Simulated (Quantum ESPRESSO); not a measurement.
# Electronic-structure run, with input and output: NiO$_{2}$ (part 2 of 2)

Continued. System: NiO$_{2}$ (P-3m1, 3 atoms in the cell). Method: Kohn-Sham DFT of a periodic cell, PBEsol, GBRV 1.5 PBEsol, spin-polarised (Quantum ESPRESSO 7.5); cutoff 612.26 eV, 11×11×6 k-mesh, fermi-dirac of 0.05 eV, collinear spins. The structure derives from a Materials Project entry.

Geometry of the input (Å; fractional positions):
```
2.7988  0.0000  0.0000
-1.3994  2.4238  0.0000
0.0000  0.0000  4.6183
Ni 0.0000  0.0000  0.5000
O  0.3333  0.6667  0.2940
O  0.6667  0.3333  0.7060
```

The program's output, continued
```
        k(   62) = (   0.4125253   0.8732959   0.1527778), wk =   0.0165289
        k(   63) = (   0.4125253   0.8732959   0.3055556), wk =   0.0165289
        k(   64) = (   0.4125253   0.8732959  -0.4583334), wk =   0.0082645
        k(   65) = (   0.0000000   0.1587811  -0.1527778), wk =   0.0082645
        k(   66) = (   0.0000000   0.1587811  -0.3055556), wk =   0.0082645
        k(   67) = (   0.0000000   0.3175622  -0.1527778), wk =   0.0082645
        k(   68) = (   0.0000000   0.3175622  -0.3055556), wk =   0.0082645
        k(   69) = (   0.0000000   0.4763432  -0.1527778), wk =   0.0082645
        k(   70) = (   0.0000000   0.4763432  -0.3055556), wk =   0.0082645
        k(   71) = (   0.0000000   0.6351243  -0.1527778), wk =   0.0082645
        k(   72) = (   0.0000000   0.6351243  -0.3055556), wk =   0.0082645
        k(   73) = (   0.0000000   0.7939054  -0.1527778), wk =   0.0082645
        k(   74) = (   0.0000000   0.7939054  -0.3055556), wk =   0.0082645
        k(   75) = (  -0.1375084   0.3969527  -0.1527778), wk =   0.0165289
        k(   76) = (  -0.1375084   0.3969527  -0.3055556), wk =   0.0165289
        k(   77) = (  -0.1375084   0.5557338  -0.1527778), wk =   0.0165289
        k(   78) = (  -0.1375084   0.5557338  -0.3055556), wk =   0.0165289
        k(   79) = (  -0.1375084   0.7145149  -0.1527778), wk =   0.0165289
        k(   80) = (  -0.1375084   0.7145149  -0.3055556), wk =   0.0165289
        k(   81) = (  -0.2750169   0.6351243  -0.1527778), wk =   0.0165289
        k(   82) = (  -0.2750169   0.6351243  -0.3055556), wk =   0.0165289
        k(   83) = (  -0.2750169   0.7939054  -0.1527778), wk =   0.0165289
        k(   84) = (  -0.2750169   0.7939054  -0.3055556), wk =   0.0165289

     Dense  grid:    24377 G-vectors     FFT dimensions: (  32,  32,  54)

     Smooth grid:     8677 G-vectors     FFT dimensions: (  24,  24,  40)

     Check: negative core charge=   -0.000004
     Generating pointlists ...
     new r_m :   0.1827 (alat units)  1.4618 (a.u.) for type    1
     new r_m :   0.1827 (alat units)  1.4618 (a.u.) for type    2

     Initial potential from superposition of free atoms

     starting charge      28.0000, renormalised to      30.0000
     Starting wfcs are   21 randomized atomic wfcs +    4 random wfcs

     Self-consistent Calculation

     iteration #  1     ecut=    45.00 Ry     beta= 0.30
     Davidson diagonalization with overlap
     ethr =  1.00E-02,  avg # of iterations =  5.7

     total energy              =    -396.16285707 Ry
     estimated scf accuracy    <      32.92829631 Ry

     total magnetization       =     0.39 Bohr mag/cell
     absolute magnetization    =     0.44 Bohr mag/cell

     iteration #  2     ecut=    45.00 Ry     beta= 0.30
     Davidson diagonalization with overlap
     ethr =  1.00E-02,  avg # of iterations =  3.0

     total energy              =    -406.47769735 Ry
     estimated scf accuracy    <      18.13063586 Ry

     total magnetization       =     0.03 Bohr mag/cell
     absolute magnetization    =     0.04 Bohr mag/cell

     iteration #  3     ecut=    45.00 Ry     beta= 0.30
     Davidson diagonalization with overlap
     ethr =  1.00E-02,  avg # of iterations =  2.0

     total energy              =    -406.99854067 Ry
     estimated scf accuracy    <       1.84619985 Ry

     total magnetization       =     0.02 Bohr mag/cell
     absolute magnetization    =     0.19 Bohr mag/cell

     iteration #  4     ecut=    45.00 Ry     beta= 0.30
     Davidson diagonalization with overlap
     ethr =  6.15E-03,  avg # of iterations =  1.2

     total energy              =    -407.33382438 Ry
     estimated scf accuracy    <       1.13672319 Ry

     total magnetization       =     0.00 Bohr mag/cell
     absolute magnetization    =     0.16 Bohr mag/cell

     iteration #  5     ecut=    45.00 Ry     beta= 0.30
     Davidson diagonalization with overlap
     ethr =  3.79E-03,  avg # of iterations =  1.0

     total energy              =    -407.40649782 Ry
     estimated scf accuracy    <       0.04640057 Ry

     total magnetization       =     0.00 Bohr mag/cell
     absolute magnetization    =     0.19 Bohr mag/cell

     iteration #  6     ecut=    45.00 Ry     beta= 0.30
     Davidson diagonalization with overlap
     ethr =  1.55E-04,  avg # of iterations =  2.3

     total energy              =    -407.37792722 Ry
     estimated scf accuracy    <       0.21038028 Ry

     total magnetization       =     0.00 Bohr mag/cell
     absolute magnetization    =     0.12 Bohr mag/cell

     iteration #  7     ecut=    45.00 Ry     beta= 0.30
     Davidson diagonalization with overlap
     ethr =  1.55E-04,  avg # of iterations =  2.0

     total energy              =    -407.41142126 Ry
     estimated scf accuracy    <       0.05899686 Ry

     total magnetization       =     0.00 Bohr mag/cell
     absolute magnetization    =     0.09 Bohr mag/cell

     iteration #  8     ecut=    45.00 Ry     beta= 0.30
     Davidson diagonalization with overlap
     ethr =  1.55E-04,  avg # of iterations =  1.0

     total energy              =    -407.41709676 Ry
     estimated scf accuracy    <       0.00019481 Ry

     total magnetization       =     0.00 Bohr mag/cell
     absolute magnetization    =     0.04 Bohr mag/cell

     iteration #  9     ecut=    45.00 Ry     beta= 0.30
     Davidson diagonalization with overlap
     ethr =  6.49E-07,  avg # of iterations =  2.8

     total energy              =    -407.41700828 Ry
     estimated scf accuracy    <       0.00225690 Ry

     total magnetization       =     0.00 Bohr mag/cell
     absolute magnetization    =     0.03 Bohr mag/cell

     iteration # 10     ecut=    45.00 Ry     beta= 0.30
     Davidson diagonalization with overlap
     ethr =  6.49E-07,  avg # of iterations =  1.8

     total energy              =    -407.41702063 Ry
     estimated scf accuracy    <       0.00032621 Ry

     total magnetization       =     0.00 Bohr mag/cell
     absolute magnetization    =     0.01 Bohr mag/cell

     iteration # 11     ecut=    45.00 Ry     beta= 0.30
     Davidson diagonalization with overlap
     ethr =  6.49E-07,  avg # of iterations =  1.2

     total energy              =    -407.41706841 Ry
     estimated scf accuracy    <       0.00004629 Ry

     total magnetization       =     0.00 Bohr mag/cell
     absolute magnetization    =     0.00 Bohr mag/cell

     iteration # 12     ecut=    45.00 Ry     beta= 0.30
     Davidson diagonalization with overlap
     ethr =  1.54E-07,  avg # of iterations =  1.0

     total energy              =    -407.41707220 Ry
     estimated scf accuracy    <       0.00000114 Ry

     total magnetization       =    -0.00 Bohr mag/cell
     absolute magnetization    =     0.00 Bohr mag/cell

     iteration # 13     ecut=    45.00 Ry     beta= 0.30
     Davidson diagonalization with overlap
     ethr =  3.81E-09,  avg # of iterations =  1.1

     total energy              =    -407.41707234 Ry
     estimated scf accuracy    <       0.00000012 Ry

     total magnetization       =    -0.00 Bohr mag/cell
     absolute magnetization    =     0.00 Bohr mag/cell

     iteration # 14     ecut=    45.00 Ry     beta= 0.30
     Davidson diagonalization with overlap
     ethr =  4.11E-10,  avg # of iterations =  1.9

     total energy              =    -407.41707239 Ry
     estimated scf accuracy    <          9.3E-09 Ry

     total magnetization       =    -0.00 Bohr mag/cell
     absolute magnetization    =     0.00 Bohr mag/cell

     iteration # 15     ecut=    45.00 Ry     beta= 0.30
     Davidson diagonalization with overlap
     ethr =  3.11E-11,  avg # of iterations =  2.0

     total energy              =    -407.41707240 Ry
     estimated scf accuracy    <          7.1E-10 Ry

     total magnetization       =    -0.00 Bohr mag/cell
     absolute magnetization    =     0.00 Bohr mag/cell

     iteration # 16     ecut=    45.00 Ry     beta= 0.30
     Davidson diagonalization with overlap
     ethr =  2.35E-12,  avg # of iterations =  2.0

     Magnetic moment per site  (integrated on atomic sphere of radius R)
     atom   1 (R=0.183)  charge= 15.0746  magn= -0.0000
     atom   2 (R=0.183)  charge=  5.0774  magn= -0.0000
     atom   3 (R=0.183)  charge=  5.0774  magn= -0.0000

     End of self-consistent calculation

     Number of k-points >= 100: set verbosity='high' to print the bands.

     the Fermi energy is     7.5599 ev

!    total energy              =    -407.41707242 Ry
     estimated scf accuracy    <          3.5E-10 Ry
     smearing contrib. (-TS)   =      -0.00000034 Ry
     internal energy E=F+TS    =    -407.41707208 Ry

     The total energy is F=E-TS. E is the sum of the following terms:
     one-electron contribution =    -353.82605476 Ry
     hartree contribution      =     189.26887836 Ry
     xc contribution           =     -49.23987572 Ry
     ewald contribution        =    -193.62001996 Ry

     total magnetization       =    -0.00 Bohr mag/cell
     absolute magnetization    =     0.00 Bohr mag/cell

     convergence has been achieved in  16 iterations

     Forces acting on atoms (cartesian axes, Ry/au):

     atom    1 type  1   force =     0.00000000    0.00000000    0.00000000
     atom    2 type  2   force =     0.00000000    0.00000000    0.01611155
     atom    3 type  2   force =     0.00000000    0.00000000   -0.01611155

     Total force =     0.022785     Total SCF correction =     0.000002

     Computing stress (Cartesian axis) and pressure

          total   stress  (Ry/bohr**3)                   (kbar)     P=      -41.43
  -0.00029181   0.00000000  -0.00000000          -42.93        0.00       -0.00
   0.00000000  -0.00029181  -0.00000000            0.00      -42.93       -0.00
  -0.00000000  -0.00000000  -0.00026122           -0.00       -0.00      -38.43

=------------------------------------------------------------------------------=
   JOB DONE.
=------------------------------------------------------------------------------=
```

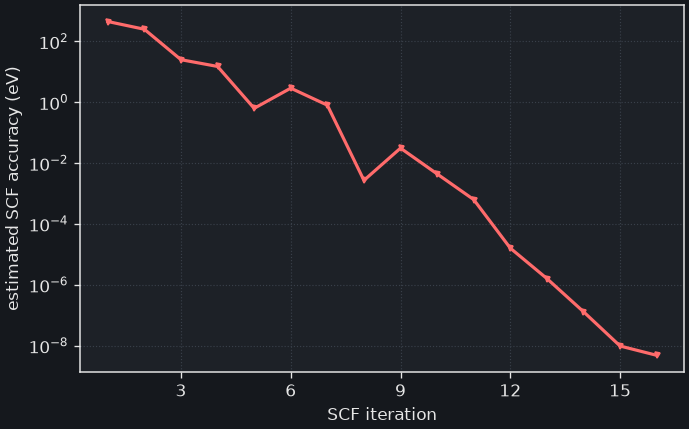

**Figure 1.** Convergence of the self-consistent field: estimated SCF accuracy against the iteration. The field takes 16 iterations in all.

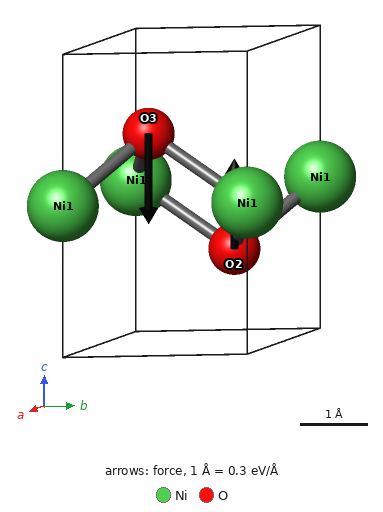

**Figure 2.** Forces on the atoms as black arrows (ball-and-stick view of the cell of the calculation, seen slightly off an axis; atoms are numbered from 1 in the order of the input). The largest act on O2, O3 (0.41 eV/Å). The geometry is not a stationary point of this energy.

A run of the PBEsol band structure behind this (3 atoms in its input) took 38 s of wall time on 2 MPI ranks of Intel Xeon 6975P-C (Granite Rapids). The host was shared with other jobs, which can slow a run.
